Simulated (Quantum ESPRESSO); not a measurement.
# NiO2 (C2/m) in Quantum ESPRESSO: a series of runs

Aim: see how the results for NiO2 move with the level of theory and the settings. Levels: LDA+U, PBEsol+U. Tasks: single point.

All numbers are computed with Quantum ESPRESSO 7.5; they aren't measurements. Logs are shortened: lines on timing, memory, paths and dates and some standing lists are left out, and cuts for length are marked.

**1. Starting point**

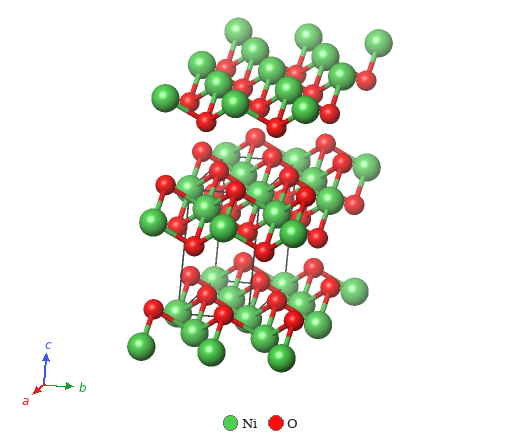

The structure, seen slightly off an axis (nickel green, oxygen red).

**2. Single point, LDA+U, collinear spin, ferromagnetic start**

pw.in reads:

```
&CONTROL
  calculation = 'scf'
  prefix = 'pwscf'
  outdir = './tmp'
  pseudo_dir = './pseudo'
  tprnfor = .true.
  tstress = .true.
  disk_io = 'nowf'
/
&SYSTEM
  ibrav = 0
  nat = 3
  ntyp = 2
  ecutwfc = 104
  nbnd = 25
  input_dft = 'pz'
  occupations = 'smearing'
  smearing = 'gaussian'
  degauss = 0.00367493
  nspin = 2
  starting_magnetization(1) = 0.2222
  starting_magnetization(2) = 0
/
&ELECTRONS
  conv_thr = 1.2d-07
  electron_maxstep = 100
  mixing_beta = 0.7
  mixing_ndim = 20
/
ATOMIC_SPECIES
Ni    58.6934 Ni.upf
O     15.9990 O.upf
CELL_PARAMETERS angstrom
   2.4376995600   -1.4070497400    0.0000000000
   2.4376995600    1.4070497400    0.0000000000
  -1.6073197100    0.0000000000    4.5253091800
ATOMIC_POSITIONS crystal
Ni     0.0000000000    0.0000000000    0.0000000000
O      0.7380000000    0.7380000000    0.2310000000
O      0.2620000000    0.2620000000    0.7690000000
K_POINTS automatic
8 8 4 0 0 0
HUBBARD {ortho-atomic}
U Ni-3d 5.0
```

Potentials or basis: PseudoDojo 0.4 SR PBEsol stringent.

Run with:

```sh
> OMP_NUM_THREADS=1 mpirun -n 2 pw.x -nk 2 -in pw.in > pw.out
```

pw.out:

```text
This program is part of the open-source Quantum ESPRESSO suite
     for quantum simulation of materials; please cite
         "P. Giannozzi et al., J. Phys.:Condens. Matter 21 395502 (2009);
         "P. Giannozzi et al., J. Phys.:Condens. Matter 29 465901 (2017);
         "P. Giannozzi et al., J. Chem. Phys. 152 154105 (2020);
     in publications or presentations arising from this work. More details at

     IMPORTANT: XC functional enforced from input :
     Exchange-correlation= PZ
                           (   1   1   0   0   0   0   0)
     Any further DFT definition will be discarded
     Please, verify this is what you really want

     Message from routine setup:
     using ibrav=0 with symmetry is DISCOURAGED, use correct ibrav instead

     K-points division:     npool     =       2
     Subspace diagonalization in iterative solution of the eigenvalue problem:
     a serial algorithm will be used

     G-vector sticks info
     --------------------
     sticks:   dense  smooth     PW     G-vecs:    dense   smooth      PW
     Sum         817     817    253                30043    30043    5145

     Using Slab Decomposition

     bravais-lattice index     =            0
     lattice parameter (alat)  =       5.3189  a.u.
     unit-cell volume          =     209.4906 (a.u.)^3
     number of atoms/cell      =            3
     number of atomic types    =            2
     number of electrons       =        30.00
     number of Kohn-Sham states=           25
     kinetic-energy cutoff     =     104.0000  Ry
     charge density cutoff     =     416.0000  Ry
     scf convergence threshold =      1.2E-07
     mixing beta               =       0.7000
     number of iterations used =           20  plain     mixing
     Exchange-correlation= PZ
                           (   1   1   0   0   0   0   0)
     Hubbard projectors: ortho-atomic
     Hubbard parameters of DFT+U (Dudarev formulation) in eV:
     U(Ni-3d) =  5.0000

     Internal variables: lda_plus_u =T, lda_plus_u_kind = 0

     Internal variables: orbital_resolved =F, hub_pot_fix =F, apply_U = F

     celldm(1)=   5.318889  celldm(2)=   0.000000  celldm(3)=   0.000000
     celldm(4)=   0.000000  celldm(5)=   0.000000  celldm(6)=   0.000000

     crystal axes: (cart. coord. in units of alat)
               a(1) = (   0.866080  -0.499905   0.000000 )
               a(2) = (   0.866080   0.499905   0.000000 )
               a(3) = (  -0.571058   0.000000   1.607779 )

     reciprocal axes: (cart. coord. in units 2 pi/alat)
               b(1) = (  0.577314 -1.000190  0.205053 )
               b(2) = (  0.577314  1.000190  0.205053 )
               b(3) = ( -0.000000  0.000000  0.621976 )

     PseudoPot. # 1 for Ni read from file:
     Ni.upf
     Pseudo is Norm-conserving + core correction, Zval = 18.0
     Generated using ONCVPSP code by D. R. Hamann
     Using radial grid of 1356 points,  6 beta functions with:
                l(1) =   0
                l(2) =   0
                l(3) =   1
                l(4) =   1
                l(5) =   2
                l(6) =   2

     PseudoPot. # 2 for O  read from file:
     O.upf
     Pseudo is Norm-conserving + core correction, Zval =  6.0
     Generated using ONCVPSP code by D. R. Hamann
     Using radial grid of  936 points,  5 beta functions with:
                l(1) =   0
                l(2) =   0
                l(3) =   1
                l(4) =   1
                l(5) =   2

     atomic species   valence    mass     pseudopotential
     Ni               18.00    58.69340     Ni( 1.00)
     O                 6.00    15.99900     O ( 1.00)

     Starting magnetic structure
     atomic species   magnetization
     Ni              0.222
     O               0.000

      4 Sym. Ops., with inversion, found

   Cartesian axes

     site n.     atom                  positions (alat units)
         1        Ni     tau(   1) = (   0.0000000   0.0000000   0.0000000  )
         2        O      tau(   2) = (   1.1464201  -0.0000000   0.3713968  )
         3        O      tau(   3) = (   0.0146824   0.0000000   1.2363817  )

     number of k points=    78  Gaussian smearing, width (Ry)=  0.0037
                       cart. coord. in units 2pi/alat
        k(    1) = (   0.0000000   0.0000000   0.0000000), wk =   0.0039062
        k(    2) = (   0.0000000   0.0000000   0.1554941), wk =   0.0078125
        k(    3) = (   0.0000000   0.0000000  -0.3109881), wk =   0.0039062
        k(    4) = (   0.0721642   0.1250238   0.0256316), wk =   0.0156250
        k(    5) = (   0.0721642   0.1250238   0.1811257), wk =   0.0156250
        k(    6) = (   0.0721642   0.1250238  -0.2853565), wk =   0.0156250
[... 70 lines left out ...]
        k(   77) = (  -0.5773137   0.0000000  -0.0495588), wk =   0.0078125
        k(   78) = (  -0.5773137   0.0000000  -0.5160410), wk =   0.0039062

     Dense  grid:    30043 G-vectors     FFT dimensions: (  36,  36,  60)

     Generating pointlists ...
     new r_m :   0.2817 (alat units)  1.4984 (a.u.) for type    1
     new r_m :   0.2817 (alat units)  1.4984 (a.u.) for type    2

     Initial potential from superposition of free atoms

     starting charge      29.9998, renormalised to      30.0000

     STARTING HUBBARD OCCUPATIONS:

     =================== HUBBARD OCCUPATIONS ===================
     ------------------------ ATOM    1 ------------------------
     Tr[ns(  1)] (up, down, total) =   5.00000  3.00000  8.00000
     Atomic magnetic moment for atom   1 =   2.00000
     SPIN  1
     eigenvalues:
       1.000  1.000  1.000  1.000  1.000
     eigenvectors (columns):
       1.000  0.000  0.000  0.000  0.000
       0.000  1.000  0.000  0.000  0.000
       0.000  0.000  1.000  0.000  0.000
       0.000  0.000  0.000  1.000  0.000
       0.000  0.000  0.000  0.000  1.000
     occupation matrix ns (before diag.):
       1.000  0.000  0.000  0.000  0.000
       0.000  1.000  0.000  0.000  0.000
       0.000  0.000  1.000  0.000  0.000
       0.000  0.000  0.000  1.000  0.000
       0.000  0.000  0.000  0.000  1.000
     SPIN  2
     eigenvalues:
       0.600  0.600  0.600  0.600  0.600
     eigenvectors (columns):
       1.000  0.000  0.000  0.000  0.000
       0.000  1.000  0.000  0.000  0.000
       0.000  0.000  1.000  0.000  0.000
       0.000  0.000  0.000  1.000  0.000
       0.000  0.000  0.000  0.000  1.000
     occupation matrix ns (before diag.):
       0.600  0.000  0.000  0.000  0.000
       0.000  0.600  0.000  0.000  0.000
       0.000  0.000  0.600  0.000  0.000
       0.000  0.000  0.000  0.600  0.000
       0.000  0.000  0.000  0.000  0.600

     Number of occupied Hubbard levels =    8.0000

     Atomic wfc used for Hubbard projectors are orthogonalized

     Starting wfcs are   18 randomized atomic wfcs +    7 random wfcs

     Self-consistent Calculation

     iteration #  1     ecut=   104.00 Ry     beta= 0.70
     Davidson diagonalization with overlap
     ethr =  1.00E-02,  avg # of iterations =  5.0

     =================== HUBBARD OCCUPATIONS ===================
     ------------------------ ATOM    1 ------------------------
     Tr[ns(  1)] (up, down, total) =   4.99363  1.81731  6.81094
     Atomic magnetic moment for atom   1 =   3.17632
     SPIN  1
     eigenvalues:
       0.998  0.998  0.999  0.999  0.999
     eigenvectors (columns):
       0.000 -0.013  0.276 -0.000 -0.961
      -0.000 -0.877 -0.464  0.000 -0.121
       0.895 -0.000  0.000  0.445 -0.000
      -0.000 -0.480  0.842 -0.000  0.248
      -0.445  0.000  0.000  0.895 -0.000
     occupation matrix ns (before diag.):
       0.999  0.000 -0.000 -0.000  0.000
       0.000  0.998 -0.000 -0.000  0.000
      -0.000 -0.000  0.998  0.000  0.000
      -0.000 -0.000  0.000  0.999 -0.000
       0.000  0.000  0.000 -0.000  0.999
     SPIN  2
     eigenvalues:
       0.272  0.283  0.398  0.428  0.437
     eigenvectors (columns):
      -0.040 -0.000 -0.835  0.000 -0.549
      -0.443 -0.000  0.507  0.000 -0.739
       0.000 -0.503 -0.000  0.864  0.000
      -0.896 -0.000 -0.214 -0.000  0.390
      -0.000  0.864 -0.000  0.503 -0.000
     occupation matrix ns (before diag.):
       0.410  0.014 -0.000 -0.013  0.000
       0.014  0.395 -0.000 -0.061  0.000
      -0.000 -0.000  0.391  0.000  0.063
      -0.013 -0.061  0.000  0.303 -0.000
       0.000  0.000  0.063 -0.000  0.320

     Number of occupied Hubbard levels =    6.8109

     total energy              =    -402.09803417 Ry
     estimated scf accuracy    <       1.70645974 Ry

     total magnetization       =     4.00 Bohr mag/cell
     absolute magnetization    =     4.00 Bohr mag/cell

     iteration #  2     ecut=   104.00 Ry     beta= 0.70
     Davidson diagonalization with overlap
     ethr =  5.69E-03,  avg # of iterations =  2.0

     total energy              =    -402.64035375 Ry
     estimated scf accuracy    <      14.11886647 Ry

     total magnetization       =     0.49 Bohr mag/cell
     absolute magnetization    =     0.52 Bohr mag/cell

     iteration #  3     ecut=   104.00 Ry     beta= 0.70
     Davidson diagonalization with overlap
     ethr =  5.69E-03,  avg # of iterations =  2.0

     total energy              =    -403.41169851 Ry
     estimated scf accuracy    <       1.90657720 Ry

     total magnetization       =     0.67 Bohr mag/cell
     absolute magnetization    =     0.80 Bohr mag/cell

     iteration #  4     ecut=   104.00 Ry     beta= 0.70
     Davidson diagonalization with overlap
     ethr =  5.69E-03,  avg # of iterations =  1.0

     total energy              =    -403.49029236 Ry
     estimated scf accuracy    <       1.08847843 Ry

     total magnetization       =     0.55 Bohr mag/cell
     absolute magnetization    =     0.94 Bohr mag/cell

     iteration #  5     ecut=   104.00 Ry     beta= 0.70
     Davidson diagonalization with overlap
     ethr =  3.63E-03,  avg # of iterations =  1.0

     total energy              =    -403.42402074 Ry
     estimated scf accuracy    <       0.79066348 Ry

     total magnetization       =     0.11 Bohr mag/cell
     absolute magnetization    =     1.25 Bohr mag/cell
[... 85 lines left out ...]
     total energy              =    -403.50374584 Ry
     estimated scf accuracy    <       0.00022618 Ry

     total magnetization       =     0.00 Bohr mag/cell
     absolute magnetization    =     0.09 Bohr mag/cell

     iteration # 15     ecut=   104.00 Ry     beta= 0.70
     Davidson diagonalization with overlap
     ethr =  7.54E-07,  avg # of iterations =  1.0

     total energy              =    -403.50370774 Ry
     estimated scf accuracy    <       0.00007000 Ry

     total magnetization       =    -0.00 Bohr mag/cell
     absolute magnetization    =     0.06 Bohr mag/cell

     iteration # 16     ecut=   104.00 Ry     beta= 0.70
     Davidson diagonalization with overlap
     ethr =  2.33E-07,  avg # of iterations =  1.0

     total energy              =    -403.50377246 Ry
     estimated scf accuracy    <       0.00000118 Ry

     total magnetization       =    -0.00 Bohr mag/cell
     absolute magnetization    =     0.01 Bohr mag/cell

     iteration # 17     ecut=   104.00 Ry     beta= 0.70
     Davidson diagonalization with overlap
     ethr =  3.94E-09,  avg # of iterations =  2.0

     Magnetic moment per site  (integrated on atomic sphere of radius R)
     atom   1 (R=0.282)  charge= 15.2075  magn= -0.0029
     atom   2 (R=0.282)  charge=  5.1035  magn=  0.0014
     atom   3 (R=0.282)  charge=  5.1035  magn=  0.0014

     End of self-consistent calculation

     =================== HUBBARD OCCUPATIONS ===================
     ------------------------ ATOM    1 ------------------------
     Tr[ns(  1)] (up, down, total) =   4.12350  4.12650  8.25000
     Atomic magnetic moment for atom   1 =  -0.00300
     SPIN  1
     eigenvalues:
       0.569  0.575  0.992  0.993  0.994
     eigenvectors (columns):
       0.000 -0.005 -0.931  0.364  0.000
      -0.000  0.798  0.216  0.563  0.000
       0.810  0.000  0.000 -0.000  0.586
      -0.000  0.603 -0.293 -0.742 -0.000
      -0.586 -0.000  0.000 -0.000  0.810
     occupation matrix ns (before diag.):
       0.992  0.002 -0.000  0.001  0.000
       0.002  0.727 -0.000 -0.201  0.000
      -0.000 -0.000  0.715  0.000  0.202
       0.001 -0.201  0.000  0.841 -0.000
       0.000  0.000  0.202 -0.000  0.848
     SPIN  2
     eigenvalues:
       0.571  0.577  0.992  0.993  0.994
     eigenvectors (columns):
       0.000 -0.005 -0.933  0.359  0.000
      -0.000  0.798  0.213  0.564  0.000
       0.810  0.000  0.000 -0.000  0.586
      -0.000  0.603 -0.289 -0.743 -0.000
      -0.586 -0.000  0.000 -0.000  0.810
     occupation matrix ns (before diag.):
       0.992  0.002 -0.000  0.001  0.000
       0.002  0.728 -0.000 -0.200  0.000
      -0.000 -0.000  0.716  0.000  0.201
       0.001 -0.200  0.000  0.842 -0.000
       0.000  0.000  0.201 -0.000  0.848

     Number of occupied Hubbard levels =    8.2500

     Number of k-points >= 100: set verbosity='high' to print the bands.

     the Fermi energy is     7.2151 ev

!    total energy              =    -403.50377803 Ry
     estimated scf accuracy    <       0.00000010 Ry
     smearing contrib. (-TS)   =      -0.00000000 Ry
     internal energy E=F+TS    =    -403.50377803 Ry

     The total energy is F=E-TS. E is the sum of the following terms:
     one-electron contribution =    -301.65333000 Ry
     hartree contribution      =     163.88834430 Ry
     xc contribution           =     -58.98570451 Ry
     ewald contribution        =    -206.94046851 Ry
     Hubbard energy            =       0.18738070 Ry

     total magnetization       =    -0.00 Bohr mag/cell
     absolute magnetization    =     0.01 Bohr mag/cell

     convergence has been achieved in  17 iterations

     Forces acting on atoms (cartesian axes, Ry/au):

     atom    1 type  1   force =     0.00000000   -0.00000000    0.00000000
     atom    2 type  2   force =     0.00908453   -0.00000000   -0.08589348
     atom    3 type  2   force =    -0.00908453    0.00000000    0.08589348

     Total force =     0.122149     Total SCF correction =     0.000421

     Computing stress (Cartesian axis) and pressure

          total   stress  (Ry/bohr**3)                   (kbar)     P=     -227.18
  -0.00152039  -0.00000000   0.00016910         -223.66       -0.00       24.88
  -0.00000000  -0.00141620  -0.00000000           -0.00     -208.33       -0.00
   0.00016910  -0.00000000  -0.00169634           24.88       -0.00     -249.54

=------------------------------------------------------------------------------=
   JOB DONE.
=------------------------------------------------------------------------------=
```

Run time: 2.9 min. Hardware: 2 MPI ranks of Arm Neoverse V1, shared host; peak memory 0.52 GiB.

What came out:

```yaml
Free_energy: -5489.9486 eV
Pressure: -22.7 GPa
Largest_force: 2.221 eV/Å
Band_gap_on_the_k_mesh: 0.97 eV, indirect (least direct gap 1.25 eV)
Net_moment: 0.00 μB per cell
Absolute_moment: 0.01 μB per cell
Valence_electrons_inside_the_program's_atomic_spheres: Ni 15.21; O 5.10
```

Forces on the atoms (eV/Å):
```
Ni   0.000  0.000  0.000
O    0.234  0.000 -2.208
O   -0.234  0.000  2.208
```

Stress tensor (GPa, compression positive):
```
-22.37   0.00   2.49
  0.00 -20.83   0.00
  2.49   0.00 -24.95
```

Levels at points of the mesh, in eV from the valence-band top:
Spin up:
```
              k point  band 13  band 14  band 15  band 16  band 17  band 18
   (0.00, 0.00, 0.00)    -0.44    -0.37    -0.03     2.17     2.31     7.44
  (0.00, 0.00, -0.50)    -0.79    -0.55    -0.45     2.22     2.38     9.22
  (0.00, -0.50, 0.00)    -1.76    -1.66    -1.63     1.61     2.05    12.39
 (0.00, -0.50, -0.50)    -1.90    -1.89    -1.29     2.05     2.22    11.45
 (-0.50, -0.50, 0.00)    -1.90    -1.86    -1.25     2.01     2.33    11.39
(-0.50, -0.50, -0.50)    -1.71    -1.62    -1.54     1.53     2.16    12.42
```
Spin down:
```
              k point  band 11  band 12  band 13  band 14  band 15  band 16  band 17  band 18  band 19  band 20
   (0.00, 0.00, 0.00)    -3.05    -1.39    -0.43    -0.36    -0.02     2.17     2.30     7.45    11.06    15.52
  (0.00, 0.00, -0.50)    -3.03    -1.84    -0.79    -0.55    -0.45     2.22     2.38     9.22    10.32    15.68
  (0.00, -0.50, 0.00)    -2.82    -2.48    -1.75    -1.66    -1.63     1.61     2.05    12.39    12.95    15.03
 (0.00, -0.50, -0.50)    -2.82    -2.37    -1.90    -1.88    -1.29     2.05     2.21    11.45    11.99    15.25
 (-0.50, -0.50, 0.00)    -2.85    -2.28    -1.90    -1.86    -1.25     2.01     2.32    11.39    11.99    15.15
(-0.50, -0.50, -0.50)    -2.86    -2.41    -1.71    -1.62    -1.53     1.53     2.15    12.42    12.89    14.74
```

Eigenvalues of the final occupation matrices:
```tsv
site	spin	trace	eigenvalues
Ni 1 3d	1	4.12	0.57 0.58 0.99 0.99 0.99
Ni 1 3d	2	4.13	0.57 0.58 0.99 0.99 0.99
```

Caveat: the potentials were made for another functional, which shifts forces and pressure; the starting moments collapsed, and a magnetic state may lie lower.

[end of part 1 of 2]
